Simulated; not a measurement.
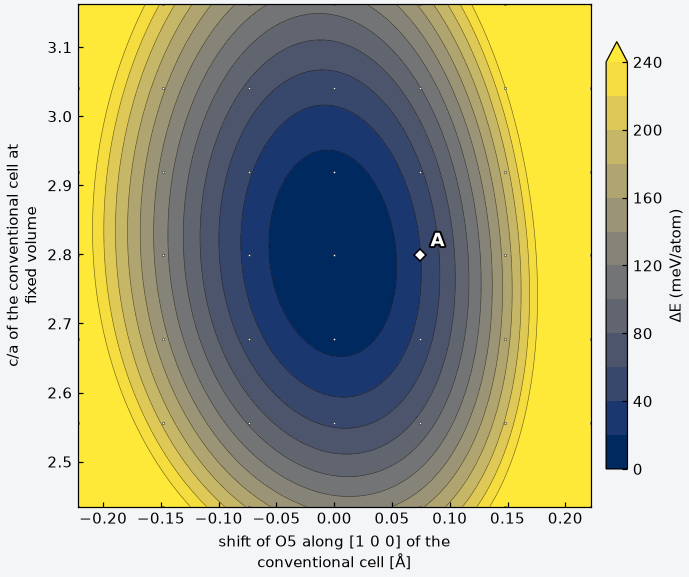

Al₂O₃ (R-3, No. 148; 10 atoms in the cell). 
- The energy is mapped over a free internal coordinate and the cell.
- Coordinates scanned: (1) shift of O5 along [1 0 0] of the conventional cell, Cartesian (−0.5 0.87 0), its symmetry partners moved as symmetry demands (measured in the relaxed cell); (2) c/a of the conventional cell at fixed volume.
- Nothing is relaxed (all other coordinates fixed).
- The grid has 7 × 7 points.
- Points are written as (first, second).
- Energies: meV/atom, counted from the lowest grid point.
- Level of theory: DFT PBE, scalar-relativistic, plane waves, PAW. Settings: cutoff 520 eV, k-mesh 6×6×6, gaussian smearing 0.05 eV, no spin polarisation.

In the figure: filled contours, dots at the grid points, one colour for all values above the top of the scale, the point A. Between grid points the surface is interpolated.

**Is A at rest? If not, where is it pushed?**

A, at (0.074 Å, 2.799), is not a stationary point. The computed force is 1100 meV/atom for each Å towards smaller values of the first coordinate and 42 meV/atom for each unit towards smaller values of the second coordinate.

PAW datasets: the set soft_1.

The run behind this (10 atoms in its input) took 8.8 min of wall time on 2 threads of Arm Neoverse N1. The command was `dft run input.yaml --threads 2 --pin off --max-ram 4096MiB --backend cpu --events-out ev --progress --plain --runs-dir out`. The host was shared with other jobs. The program was a development build.
